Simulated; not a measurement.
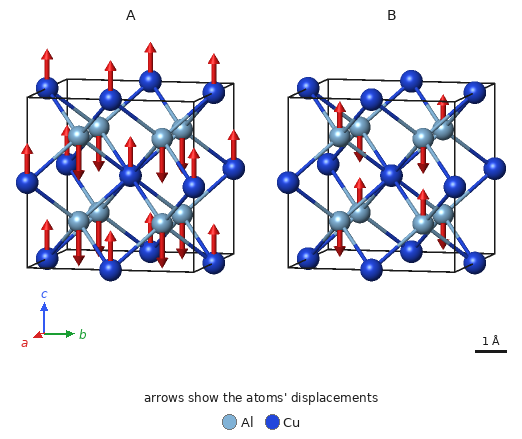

Modes of a crystal of Al2Cu relaxed at 11 GPa, space group Fm-3m (No. 225), at the zone centre (one member of each degenerate set). The red arrows are the displacements of the atoms (eigenvector over the root of the mass), of arbitrary overall length and sign. A ball-and-stick model of the conventional cell (4 times the calculation's cell), seen slightly off an axis. Lengths and directions refer to the drawn axes.

Level of theory: DFT PBE, scalar-relativistic, plane waves, PAW.

The frequencies depend somewhat on the k-mesh and the smearing.

Give the symmetry species and the selection rules of each.

Answer. A is T₁u, infrared-active by symmetry (300 cm⁻¹). B is T₂g, Raman-active by symmetry (325 cm⁻¹). The crystal has a centre of inversion, so no mode is both. In a metal the free carriers screen the infrared response.

The PBE phonon run behind this took 68 s (wall time) on one thread of AMD EPYC 7R43 (Zen 3), with a peak memory of 1.1 GiB. The host was shared with other jobs. The program was a development build.
